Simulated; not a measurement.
A series of calculations on MgO

**1. Scan**

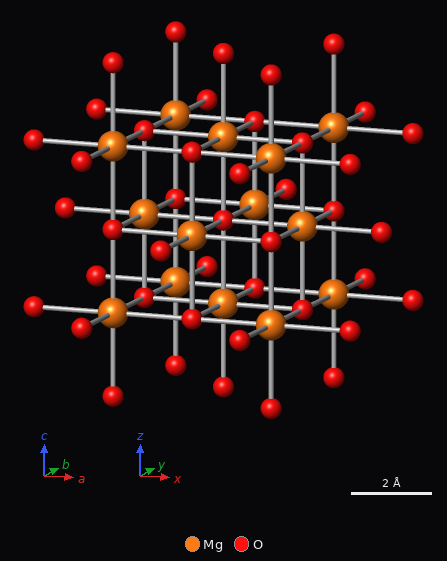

Energy scan for crystalline MgO (Fm-3m), in which the ratio of the cell's length along [111] to its lengths across, counted as 1 for the reference, is changed at fixed volume (a trigonal path), with the atoms kept at their fractional coordinates. x, y and z are the Cartesian axes of the input. The picture shows the reference cell. The picture is a ball-and-stick view of the conventional cell (4 times the calculation's cell), seen slightly off an axis. Lengths and directions refer to the drawn axes.

Level of theory: DFT PBE, scalar-relativistic, plane waves, PAW. Set-up: plane-wave cutoff 420 eV; k-point mesh 10 × 10 × 10; occupations gaussian; smearing width 0.05 eV; no spin polarisation. Energies (free energies at the smearing named) are counted from the relaxed crystal.

Input file:
```yaml
crystal:
  lattice:
    - [0.0, 2.1269229054, 2.1269229054]
    - [2.1269229054, 0.0, 2.1269229054]
    - [2.1269229054, 2.1269229054, 0.0]
  atoms:
    - { symbol: Mg, position: [0.0, 0.0, 0.0] }
    - { symbol: O, position: [0.5, 0.5, 0.5] }
basis:
  ecutwfc: 420
kpoints:
  mp_grid: { grid: [10, 10, 10] }
hamiltonian:
  xc: pbe
scf:
  occupations: { method: gaussian, width: 0.05 }
output:
  forces: true
  stress: true
  eigenvalues: true
```

Run as
```bash
dft run input.yaml --threads 1 --pin off --max-ram 2560MiB --backend cpu --events-out ev --progress --plain --runs-dir out
```

Question: Give the energy at each point (the relative ratio: 0.50, 0.60, 0.71, 0.85, 0.93, 1.00, 1.08, 1.20, 1.41, 1.70, 2.00).

Answer:
```tsv
axial ratio over its reference value	energy change (meV/atom)
0.50	753
0.60	661
0.71	420
0.85	124
0.93	28
1.00	0
1.08	36
1.20	220
1.41	864
1.70	2115
2.00	3242
```

The lowest computed point lies at the relative ratio 1.00 (0 meV/atom). The distortion takes the space group from Fm-3m to R-3m, except for Pm-3m at 0.50. At the relative ratio 2.00 the cell of the drawing goes a 4.254 → 4.775 Å, b 4.254 → 4.775 Å, c 4.254 → 4.775 Å, α 90.0° → 60.0°, β 90.0° → 60.0°, γ 90.0° → 60.0°. The band gap on the mesh, 4.46 eV in the reference, closes at 1.70, 2.00.

The computed profile:

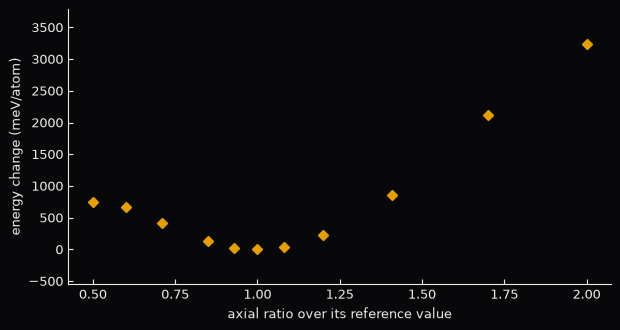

**2. Scan**

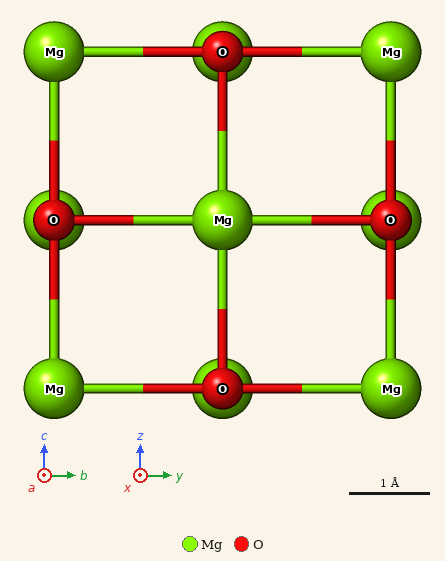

A scan of crystalline MgO (Fm-3m): the cell is strained along y alone, with the atoms kept at their fractional coordinates. x, y and z are the Cartesian axes of the input. The picture shows the reference cell. Style: ball-and-stick. Shown: the conventional cell (4 times the calculation's cell), along the a axis. Lengths and directions refer to the drawn axes.

Theory: DFT PBE, scalar-relativistic, plane waves, PAW. Settings: plane-wave cutoff 420 eV; k-point mesh 10 × 10 × 10; occupations gaussian; smearing width 0.05 eV; no spin polarisation. Energies (free energies at the smearing named) are counted from the relaxed crystal.

Input file:
```yaml
crystal:
  lattice:
    - [0.0, 2.1269229054, 2.1269229054]
    - [2.1269229054, 0.0, 2.1269229054]
    - [2.1269229054, 2.1269229054, 0.0]
  atoms:
    - { symbol: Mg, position: [0.0, 0.0, 0.0] }
    - { symbol: O, position: [0.5, 0.5, 0.5] }
basis:
  ecutwfc: 420
kpoints:
  mp_grid: { grid: [10, 10, 10] }
hamiltonian:
  xc: pbe
scf:
  occupations: { method: gaussian, width: 0.05 }
output:
  forces: true
  stress: true
  eigenvalues: true
  write_density: true
  write_potential: true
  elf: true
  volumetric_format: npy
```

Command:
```bash
dft run input.yaml --threads 1 --pin off --max-ram 2560MiB --backend cpu --events-out ev --progress --plain --runs-dir out
```

### What energies does the calculation give (the strain: −0.1500, −0.1125, −0.0750, −0.0375, 0.0000, 0.0375, 0.0750, 0.1125, 0.1312, 0.1500)?

```tsv
strain	ΔE (meV/atom)
−0.1500	356
−0.1125	167
−0.0750	63
−0.0375	13
0.0000	0
0.0375	10
0.0750	33
0.1125	65
0.1312	82
0.1500	100
```

The lowest computed point lies at the strain 0.00 (0 meV/atom). The distortion takes the space group from Fm-3m to I4/mmm. At the strain −0.15 the cell of the drawing goes b 4.254 → 3.616 Å.

**3. Softest mode**

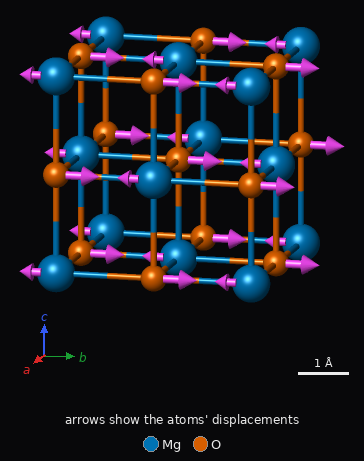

The lowest optical mode of solid MgO relaxed at 20 GPa, space group Fm-3m (No. 225), at the zone centre. The pink arrows are the displacements of the atoms (eigenvector over the root of the mass), of arbitrary overall length and sign. Style: ball-and-stick. Shown: the conventional cell (4 times the calculation's cell), from a free direction. Lengths and directions refer to the drawn axes.

These are results of DFT PBEsol, scalar-relativistic, plane waves, PAW, not measurements.

The input:
```yaml
crystal:
  lattice:
    - [0.0, 2.0361563951, 2.0361563951]
    - [2.0361563951, 0.0, 2.0361563951]
    - [2.0361563951, 2.0361563951, 0.0]
  atoms:
    - { symbol: Mg, position: [0.0, 0.0, 0.0] }
    - { symbol: O, position: [0.5, 0.5, 0.5] }
basis:
  ecutwfc: 420
kpoints:
  mp_grid: { grid: [10, 10, 10] }
hamiltonian:
  xc: pbesol
scf:
  occupations: { method: fixed }
output:
  eigenvalues: true
phonons:
  method: dfpt
  dielectric: true
  rigid_motions: translations
  eigenvectors: true
```

Launched with:
```bash
dft run input.yaml --threads 1 --pin off --max-ram 3072MiB --backend cpu --events-out ev --progress --plain --runs-dir out
```

Frequencies are those without the non-analytic (LO–TO) term.

### Is this crystal at a minimum with respect to the drawn distortion?

Yes: this softest mode has a real frequency, and so have all others here. That speaks for this wave vector alone: the rest of the zone isn't judged here. This is the T₁u mode (triply degenerate; one member of the set is drawn) at 485 cm⁻¹, the only optical level, infrared-active by symmetry. The O sublattice moves against the Mg sublattice, along b; it stretches short Mg–O bonds (2.04 Å); the kinetic energy is shared as O 60 %, Mg 40 %. Its infrared intensity is 27 (D/Å)²/amu for the set. The value is the transverse one; the longitudinal partner lies at 772 cm⁻¹.

Wall time of the runs, where recorded: PBE single point (21 runs, 2 atoms), 1.4 to 4.1 s each on one thread of Arm Neoverse N1; PBEsol phonon run, 6.5 s on one thread of Arm Neoverse V2. The times give a sense of scale, and aren't a controlled comparison. The hosts were shared with other jobs. The program was a development build.
